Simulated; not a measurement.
HgTe: several calculations on one system

## 1. Relaxation

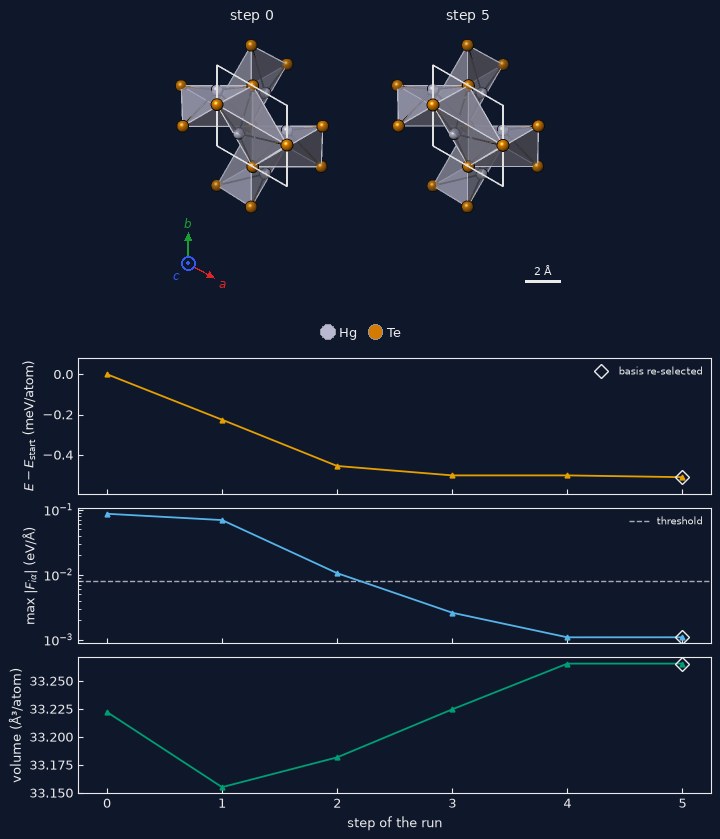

First and last geometry of a relaxation of crystalline HgTe (set up in P3_121), with the history of the run. The picture is a polyhedral view of the cell of the calculation, seen along the c axis.

Case: biaxial strain in the a-b plane of +1.0 %; c and atoms relaxed.

All numbers below come from an electronic-structure code, DFT r2SCAN, scalar-relativistic, plane waves, PAW. Settings: plane-wave cutoff 500 eV; k-point mesh 6 × 6 × 4; occupations gaussian; smearing width 0.02 eV; no spin polarisation; cell relaxed at fixed a, b, gamma; force threshold 0.008 eV/Å; at most 40 steps.

What do the curves and the structures tell?

Answer. It converged. After 4 accepted moves (5 points after the start) the energy has fallen by 0.5 meV per atom. Largest force component: 0.087 eV/Å at the start, 0.0011 eV/Å at the end. Pressure: −0.49 GPa at the start and −0.14 GPa at the end. The SCF was repeated once at an unchanged geometry on a basis and grid sized afresh for the cell, which shifted the energy by less than 0.05 meV per atom at most. The largest moves relative to the cell, 0.033 Å, are those of Hg atoms. By element the largest moves are Hg 0.033 Å, Te 0.021 Å. The drawn cell changes as follows: a = b unchanged at 4.722 Å, c 10.324 → 10.337 Å (+0.1 %); the volume changes by +0.1 %. Near-neighbour distances that change, for instance: Hg–Te 3.377 → 3.403 Å, Hg–Te 2.719 → 2.704 Å. The space group stays P3_121 (No. 152).

## 2. Relaxation

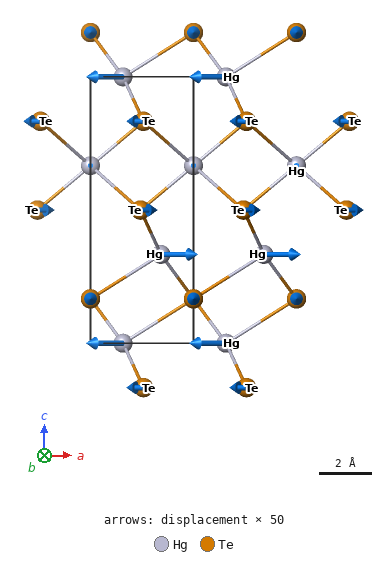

A relaxation of solid HgTe (set up in P3_121). The starting structure is drawn; blue arrows show the displacements (the part carried along by the change of the cell is left out), magnified 50 times.

A ball-and-stick model of the cell of the calculation, repeated 2 × 1 × 1 with one cell outlined, seen along the b axis.

These are results of DFT r2SCAN, scalar-relativistic, plane waves, PAW, not measurements.

The input:
```yaml
crystal:
  lattice:
    - [4.6554375016, 0.0, 0.0]
    - [-2.3277187508, 4.0317271421, 0.0]
    - [0.0, 0.0, 10.42318864]
  atoms:
    - { symbol: Hg, position: [0.31614153, 0.31614153, 0.0] }
    - { symbol: Hg, position: [0.0, 0.68385847, 0.66666667] }
    - { symbol: Hg, position: [0.68385847, 0.0, 0.33333333] }
    - { symbol: Te, position: [0.48557095, 0.48557095, 0.5] }
    - { symbol: Te, position: [0.0, 0.51442905, 0.16666667] }
    - { symbol: Te, position: [0.51442905, 0.0, 0.83333333] }
basis:
  ecutwfc: 500
kpoints:
  mp_grid: { grid: [6, 6, 4] }
hamiltonian:
  xc: r2scan
scf:
  occupations: { method: gaussian, width: 0.02 }
output:
  forces: true
  stress: true
  eigenvalues: true
relax:
  adjacent_minimum: "off"
  f_tol: 0.005
  max_steps: 80
  cell: { stress_tol: 0.05 }
```

Command:
```bash
dft run input.yaml --threads 1 --pin off --max-ram 2560MiB --backend cpu --events-out ev --progress --plain --runs-dir out
```

> Atoms of which element are displaced furthest, and by how much?

Mercury: up to 0.034 Å, against 0.016 Å for tellurium.

> What happened in the run?

Over 4 accepted moves (6 points after the start) the energy falls by 0.3 meV per atom. The largest force component goes from 0.032 to 0.0012 eV/Å. The pressure goes from −0.15 to 0.00 GPa. The line search rejected the trial step at point 4 of the run, counted from 0. The SCF was repeated once at an unchanged geometry on a basis and grid sized afresh for the cell, which shifted the energy by less than 0.05 meV per atom at most. The largest moves relative to the cell, 0.034 Å, are those of Hg1, Hg2 and Hg3. Hg3 goes along +a. By element the largest moves are Hg 0.034 Å, Te 0.016 Å. The volume changes by +0.5 %, with a = b 4.655 → 4.675 Å (+0.4 %), c 10.423 → 10.386 Å (−0.4 %). Some distances before and after: Hg1–Te5 3.327 → 3.358 Å, Hg1–Te5 (another image) 2.719 → 2.709 Å. The space group stays P3_121 (No. 152). Cost: 110 s on 1 thread of AMD EPYC 9R45 96-Core Processor (Zen 5), with other jobs on the host, peak memory 1 GiB.

## 3. Series

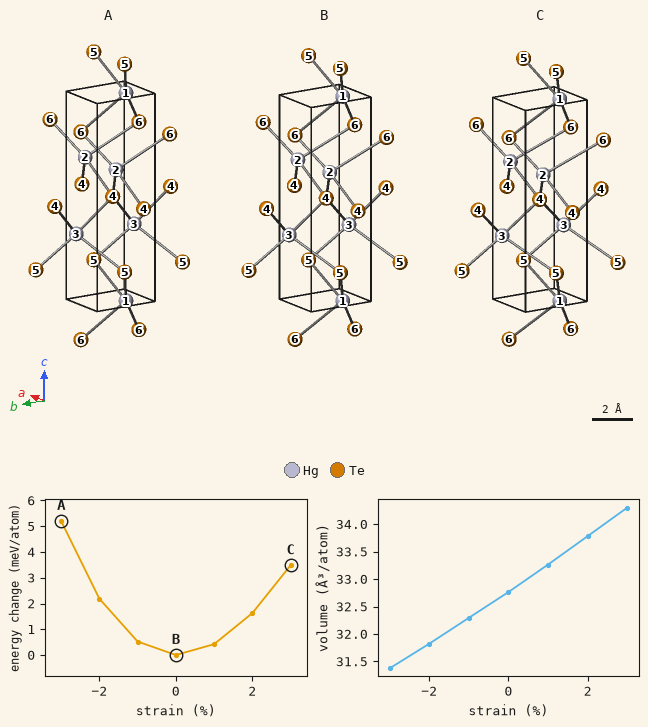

Members of a series of calculations on solid HgTe (set up in P3_121), marked on the first curve. The picture is a ball-and-stick view of the cell of the calculation, seen from a free direction.

Computed with DFT r2SCAN, scalar-relativistic, plane waves, PAW. (plane-wave cutoff 500 eV; k-point mesh 6 × 6 × 4; occupations gaussian; smearing width 0.02 eV; no spin polarisation)

> Which kind of strain is it, and how does the structure respond?

Biaxial strain in the a–b plane, c and atoms relaxed. A (strain −3.0 %): energy change 5.2 meV/atom, volume 31.37 Å³ per atom. B (strain 0.0 %): energy change 0.0 meV/atom, volume 32.76 Å³ per atom. C (strain 3.0 %): energy change 3.5 meV/atom, volume 34.30 Å³ per atom. The rest compares A with C. The drawn cell changes as follows: a = b 4.535 → 4.815 Å (+6.2 %), c 10.570 → 10.250 Å (−3.0 %); the volume changes by +9.3 %. Near-neighbour distances before and after: Hg–Te 3.240 → 3.495 Å, Hg–Te 2.724 → 2.695 Å.
